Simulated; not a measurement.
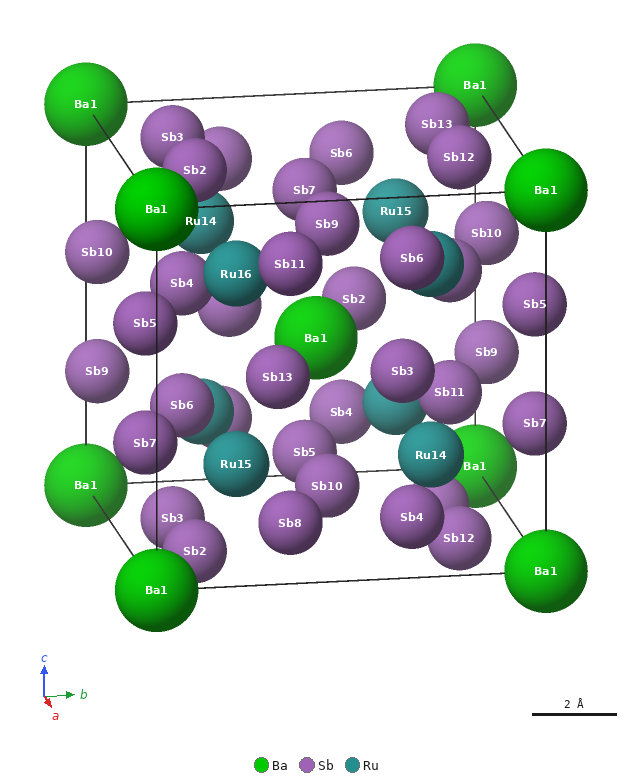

**Figure 1.** The structure as given in the input (spheres-only view of the cell 2 times as large as that of the calculation, set on its symmetry axes, seen slightly off an axis; atoms are numbered from 1 in the order of the input).

## Run report: BaSb₁₂Ru₄, band-structure calculation (part 1 of 2)

- system: BaSb₁₂Ru₄ (Im-3, 17 atoms in the cell)
- method: DFT r2SCAN, scalar-relativistic, plane waves, PAW, no spin polarisation

The structure derives from a Materials Project entry. Figures and captions count atoms from 1; the log counts them from 0 in places.

## Output
```
scf.n_extra_bands = 42 over 127 filled bands (N_el = 254.0): the run solves 169 bands
Engine: dft, aarch64-unknown-linux-gnu
Pseudopotentials: kind: paw
Pseudopotential: Ba, paw, valence charge 10, recommended cutoff 500 eV (meta_gga), Ba.paw
Pseudopotential: Sb, paw, valence charge 15, recommended cutoff 500 eV (meta_gga), Sb.paw
Pseudopotential: Ru, paw, valence charge 16, recommended cutoff 500 eV (meta_gga), Ru.paw
Functional definition: r2SCAN
  parameter k0 = 0.174
  parameter k1 = 0.065
  parameter a1 = 4.9479
  exchange = r2scan_x(k0 = k0, k1 = k1, a1 = a1)
  correlation = r2scan_c
Crystal: 17 atoms, lattice volume = 419.870 Å³
Basis set: ecut = 500 eV, 10641 PW (Γ), exchange–correlation on 240×240×240 points (64 copies of the dense FFT grid, shifted against one another)
Bands: 169, of which v1, the nominal top of the filled ones, is band 127 counted from 1 (126 counted from 0)
Symmetry: 24 space group operations
Space group: Im-3 (ITA 204), of the structure as read, at distance tolerance 7.5e-5 Å
k-points: 18 of 216
Non-local potential: Ba, projectors of the file, l = 0: 3, l = 1: 2, l = 2: 2, l = 3: 2
Non-local potential: Sb, projectors of the file, l = 0: 2, l = 1: 2, l = 2: 2, l = 3: 2
Non-local potential: Ru, projectors of the file, l = 0: 3, l = 1: 2, l = 2: 2, l = 3: 1
PAW form: soft (Blöchl's): semilocal exchange-correlation on the pseudo side does not see the compensation charge
PAW frozen core: Ba, regenerated for the run's functional (the file was generated under x = pbe(κ = 0.804, μ = 0.2195149727645171), c = pbe(β = 0.06672455060314922))
PAW frozen core: Sb, regenerated for the run's functional (the file was generated under x = pbe(κ = 0.804, μ = 0.2195149727645171), c = pbe(β = 0.06672455060314922))
PAW frozen core: Ru, regenerated for the run's functional (the file was generated under x = pbe(κ = 0.804, μ = 0.2195149727645171), c = pbe(β = 0.06672455060314922))
PAW one-centre angular grid: Ba, 302 points (default); XC on 160 Gauss nodes
PAW one-centre angular grid: Sb, 590 points (default); XC on 160 Gauss nodes
PAW one-centre angular grid: Ru, 590 points (default); XC on 160 Gauss nodes
Initial density: superposition of atomic densities (neutral atoms: chi_scale 0, normalization atom), corrected by the library's trained network
Initial wavefunctions: pseudopotential atomic-orbital guess
Functional: x = r2scan, c = r2scan; τ floored in thin density (d = 2e-4 eV/Å³)
SCF iter   1: F=—  HF=-107523.215275 eV  |F-HF|=—  |Δ(HF+E_count)|=         —  Δρ=6.06e-3  dr2=1.39e-1  dr2_τ=8.39e-2  ethr=1.77e-3  ⟨swp⟩=5.8  Hψ=12038  notcnv=0  defer=373
preconditioner: auto → Kerker (q_TF=auto, 2.509 Å⁻¹)  [metal: Δε(μ)=0.060 eV  Ē_g=9.723 eV  σ=0.100 eV  W_gap=0.32  n_scr=134 (ndim 8)  ℏωp=18.1 eV  f_vac=0.000  D(μ)=7.84/eV (n_scr^D=42)]
SCF iter   2: F=—  HF=-107523.390424 eV  |F-HF|=—  |Δ(HF+E_count)|=   1.75e-1  Δρ=3.68e-3  dr2=3.33e-2  dr2_τ=3.23e-3  ethr=5.47e-5  ⟨swp⟩=2.0  Hψ=4472  notcnv=0  defer=581
SCF iter   3: F=—  HF=-107523.395236 eV  |F-HF|=—  |Δ(HF+E_count)|=   4.81e-3  Δρ=1.85e-3  dr2=3.12e-2  dr2_τ=2.71e-3  ethr=1.31e-5  ⟨swp⟩=2.0  Hψ=4718  notcnv=0  defer=581
SCF iter   4: F=—  HF=-107523.392723 eV  |F-HF|=—  |Δ(HF+E_count)|=   2.51e-3  Δρ=4.03e-4  dr2=1.64e-3  dr2_τ=3.08e-5  ethr=1.23e-5  ⟨swp⟩=2.0  Hψ=2967  notcnv=0  defer=581
SCF iter   5: F=—  HF=-107523.392676 eV  |F-HF|=—  |Δ(HF+E_count)|=   4.75e-5  Δρ=1.81e-4  dr2=3.74e-4  dr2_τ=8.93e-6  ethr=6.44e-7  ⟨swp⟩=2.0  Hψ=3944  notcnv=0  defer=581
SCF iter   6: F=—  HF=-107523.392633 eV  |F-HF|=—  |Δ(HF+E_count)|=   4.26e-5  Δρ=4.49e-5  dr2=2.18e-5  dr2_τ=6.21e-7  ethr=1.47e-7  ⟨swp⟩=2.0  Hψ=4259  notcnv=0  defer=581
SCF iter   7: F=—  HF=-107523.392047 eV  |F-HF|=—  |Δ(HF+E_count)|=   5.87e-4  Δρ=1.64e-5  dr2=2.67e-6  dr2_τ=6.18e-8  ethr=8.58e-9  ⟨swp⟩=2.0  Hψ=3495  notcnv=0  defer=581
SCF iter   8: F=—  HF=-107523.392047 eV  |F-HF|=—  |Δ(HF+E_count)|=   1.47e-7  Δρ=7.27e-6  dr2=5.45e-7  dr2_τ=7.35e-9  ethr=1.05e-9  ⟨swp⟩=2.0  Hψ=3825  notcnv=0  defer=587
SCF iter   9: F=—  HF=-107523.392047 eV  |F-HF|=—  |Δ(HF+E_count)|=   4.08e-8  Δρ=3.08e-6  dr2=1.19e-7  dr2_τ=1.42e-9  ethr=2.15e-10  ⟨swp⟩=2.0  Hψ=4103  notcnv=0  defer=587
SCF iter  10: F=-107523.392047 eV  HF=-107523.392047 eV  |F-HF|=1.69e-9  |Δ(HF+E_count)|=   9.02e-9  Δρ=7.13e-7  dr2=4.86e-9  dr2_τ=1.55e-10  ethr=3.94e-11  ⟨swp⟩=19.4  Hψ=28905  notcnv=0
SCF 1 converged in 10 iterations: F = -107523.392047 eV  dr2 = 4.86e-9
  greatest PAW one-centre occupation: 0.998 electrons in one spin orbital (limit 2), on the Ru atom at site 16 (counted from 0), in its partial waves of l = 1
```

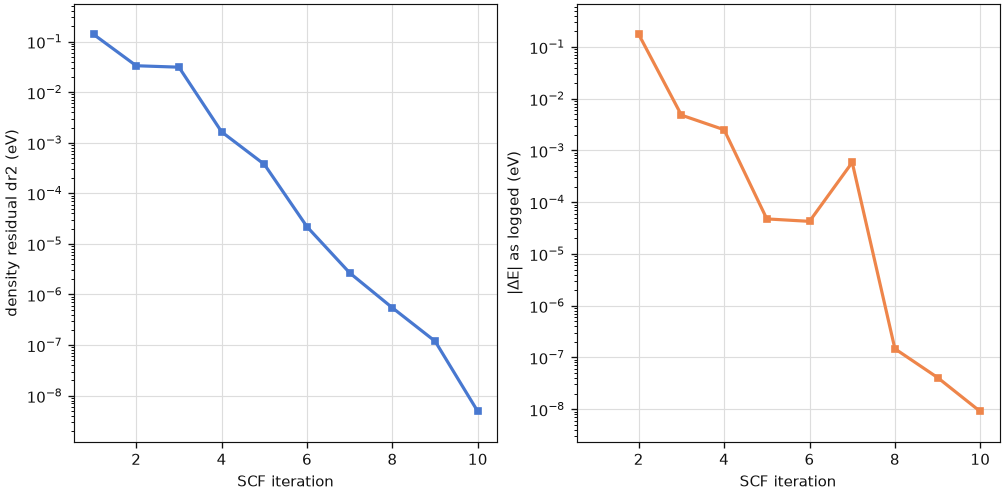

**Figure 2.** Convergence of the self-consistent field: density residual dr2 and size of the energy change against the SCF iteration. The residual falls at every step.

```
NSCF: frozen V_eff on 62 k-points
NSCF: frozen V_eff on 45 k-points
SCF converged after 10 iterations
Free energy (F): -107523.392047 eV
Harris-Foulkes:  -107523.392047 eV  (|F-HF|=1.69e-9)
Internal energy: -107523.351411 eV  (E = F + TS)
E sigma→0 (E₀):  -107523.371729 eV
Entropy (-TS):   -0.040636 eV (-2.390 meV/atom)
Fermi energy:    11.965224 eV
--- Per-component energies (eV) ---
  E_band       = -2598.553145
  E_kinetic    = 4714.126557
  E_local      = -26586.804752  (includes V_loc(G=0)·N_el)
  E_nonlocal   = 5804.228973
  E_hartree    = 11410.302443
  E_xc         = -2423.910001
  E_vxc        = -2450.382957  (∫ρ·V_xc dr)
  E_paw        = -74411.417172  (= ΣΔE_a)
  E_vpaw       = -7065.365939  (= ΣTr[D̂ρ^β])
  E_aug_tail   = 0.000367  (compensation charges beyond the density's cutoff)
  E_vtau       = 165.034936  (kinetic-family band-sum trace: ∫τ·v_τ [+ j·A + Jᵃ·Aᵃ] dr)
  E_ewald      = -26034.776864
  E_core_change = 4.899037  (= ΣΔE_core)
  E_smearing   = -0.040636  (= −TS)
  E_closure    = -0.000000  (closes the sum)
  Σ components = -107523.392047   (vs F -107523.392047, Δ=0.00e0)
--- Forces (eV/Å), atoms counted from 1 ---
  atom   1  Ba    -0.00000000     0.00000000     0.00000000
  atom   2  Sb    -0.05835014    -0.02249040     0.00000000
  atom   3  Sb     0.05835014    -0.02249040    -0.00000000
  atom   4  Sb    -0.00000000    -0.05835014    -0.02249040
  atom   5  Sb     0.02249040     0.00000000    -0.05835014
  atom   6  Sb    -0.00000000    -0.05835014     0.02249040
  atom   7  Sb     0.02249040    -0.00000000     0.05835014
  atom   8  Sb     0.00000000     0.05835014    -0.02249040
  atom   9  Sb    -0.02249040    -0.00000000     0.05835014
  atom  10  Sb    -0.02249040     0.00000000    -0.05835014
  atom  11  Sb     0.00000000     0.05835014     0.02249040
  atom  12  Sb    -0.05835014     0.02249040     0.00000000
  atom  13  Sb     0.05835014     0.02249040     0.00000000
  atom  14  Ru     0.00000000    -0.00000000    -0.00000000
  atom  15  Ru     0.00000000    -0.00000000     0.00000000
  atom  16  Ru     0.00000000    -0.00000000     0.00000000
  atom  17  Ru     0.00000000    -0.00000000    -0.00000000
  max |Σ_I F_I| component: 6.22e-18 eV/Å
--- Stress (GPa, compression-positive) ---
       -1.663145      -0.000000      -0.000000
       -0.000000      -1.663145      -0.000000
        0.000000      -0.000000      -1.663145
  P = ⅓ Tr σ = -1.6631 GPa (-16.631 kbar)
--- Band table (eV; the first three rows and the last of 18) ---
  k-point 0: bands = ["-61.7341", "-61.7340", "-61.7340", "-61.7340", "-31.0366", "-31.0366", "-31.0366", "-31.0353", "-31.0353", "-31.0353", "-31.0343", "-31.0343", "-30.9672", "-30.9672", "-30.9672", "-30.9664", "-17.4251", "-17.4251", "-17.4167", "-17.3676", "-17.3676", "-17.3599", "-17.3544", "-17.3544", "-17.3544", "-17.3518", "-17.3518", "-17.3518", "-17.3210", "-17.3210", "-17.3210", "-17.3115", "-17.3115", "-17.3115", "-17.2827", "-17.2827", "-17.2827", "-17.2804", "-17.2804", "-17.2804",
      "-17.2745", "-17.2745", "-17.2745", "-17.2727", "-17.2727", "-17.2658", "-17.2658", "-17.2658", "-17.2641", "-17.2599", "-17.2599", "-17.2599", "-17.2465", "-17.2465", "-17.2465", "-17.2362", "-17.2362", "-17.2353", "-17.2260", "-17.2260", "-17.2260", "-17.2146", "-17.2146", "-17.2146", "-17.2122", "-17.2113", "-17.2113", "-17.2113", "-17.2047", "-17.2047", "-17.1863", "-17.1863", "-17.1863", "-17.1853", "-17.1853", "-17.1853", "-16.5542", "-1.5509", "-1.5509", "-1.5509",
      "-0.1647", "1.7646", "1.7646", "2.5874", "2.5874", "2.5874", "3.2445", "3.2445", "3.2445", "3.5532", "3.5532", "3.5532", "7.1734", "7.1734", "7.2343", "8.1760", "8.1760", "8.1760", "8.8960", "8.8960", "8.8960", "9.0982", "9.1287", "9.1287", "9.1287", "9.8783", "9.8783", "10.2571", "10.2571", "10.2571", "10.2912", "10.2912", "10.2912", "10.5358", "10.5358", "10.5358", "10.9576", "10.9576", "10.9576", "11.0070",
      "11.0070", "11.0070", "11.5577", "11.5577", "11.7663", "11.7663", "12.1925", "13.0190", "13.5443", "13.5443", "13.5443", "13.6431", "13.6431", "14.0121", "14.0121", "14.0121", "14.7544", "14.7544", "14.7544", "15.6790", "15.6790", "15.6790", "16.5959", "16.5959", "16.5959", "16.9779", "16.9779", "17.7151", "17.7151", "17.7151", "17.7207", "17.8722", "17.8722", "17.8722", "18.9114", "18.9114", "18.9114", "19.0383", "19.0383", "19.0383",
      "19.4127", "19.4127", "19.6075", "19.6075", "19.6075", "20.0606", "20.1757", "20.1757", "20.1757"]
  k-point 1: bands = ["-61.7340", "-61.7340", "-61.7340", "-61.7340", "-31.0366", "-31.0366", "-31.0365", "-31.0354", "-31.0354", "-31.0352", "-31.0345", "-31.0344", "-30.9672", "-30.9672", "-30.9671", "-30.9665", "-17.4253", "-17.4245", "-17.4168", "-17.3674", "-17.3670", "-17.3607", "-17.3546", "-17.3546", "-17.3541", "-17.3524", "-17.3524", "-17.3521", "-17.3212", "-17.3210", "-17.3209", "-17.3123", "-17.3119", "-17.3117", "-17.2825", "-17.2821", "-17.2820", "-17.2797", "-17.2796", "-17.2792",
      "-17.2763", "-17.2755", "-17.2749", "-17.2714", "-17.2708", "-17.2655", "-17.2655", "-17.2639", "-17.2637", "-17.2606", "-17.2595", "-17.2580", "-17.2461", "-17.2456", "-17.2454", "-17.2372", "-17.2372", "-17.2365", "-17.2291", "-17.2285", "-17.2254", "-17.2149", "-17.2147", "-17.2145", "-17.2124", "-17.2120", "-17.2103", "-17.2099", "-17.2058", "-17.2053", "-17.1871", "-17.1866", "-17.1858", "-17.1853", "-17.1847", "-17.1842", "-16.5540", "-1.5620", "-1.5530", "-1.5522",
      "-0.0583", "1.6015", "1.7408", "2.4673", "2.5258", "2.6396", "3.0065", "3.0196", "3.2422", "3.7410", "3.8766", "3.9179", "7.2152", "7.2468", "7.4389", "8.0788", "8.1199", "8.1607", "8.3166", "8.7426", "8.8305", "8.8830", "9.0829", "9.3985", "9.5924", "9.7174", "9.7967", "9.9055", "10.1578", "10.1733", "10.2702", "10.2712", "10.4997", "10.6343", "10.6917", "10.8209", "10.8506", "10.9479", "10.9847", "11.1193",
      "11.1858", "11.2415", "11.2537", "11.4179", "11.6815", "11.7422", "12.1194", "12.4659", "13.5597", "13.6065", "13.7417", "13.9400", "13.9864", "14.0173", "14.1136", "14.1160", "14.8394", "14.8912", "15.0187", "15.3122", "15.6074", "15.6252", "16.2701", "16.3313", "16.7146", "16.8671", "17.1678", "17.3634", "17.6025", "17.6723", "17.6895", "18.1475", "18.1917", "18.2552", "18.4358", "18.5486", "18.8123", "18.8307", "18.8701", "19.0664",
      "19.1295", "19.3836", "19.6428", "19.7651", "20.0417", "20.0795", "20.2625", "20.5250", "20.5567"]
```

Timing: the r2SCAN single point behind this (17 atoms in its input) took 2.3 min on 8 threads of Arm Neoverse V1, with a peak memory of 6 GiB. Launch command: `dft run input.yaml --threads 8 --pin off --max-ram 22528MiB --backend cpu --events-out ev --progress --plain --runs-dir out`. The host was shared, and the program was a development build.
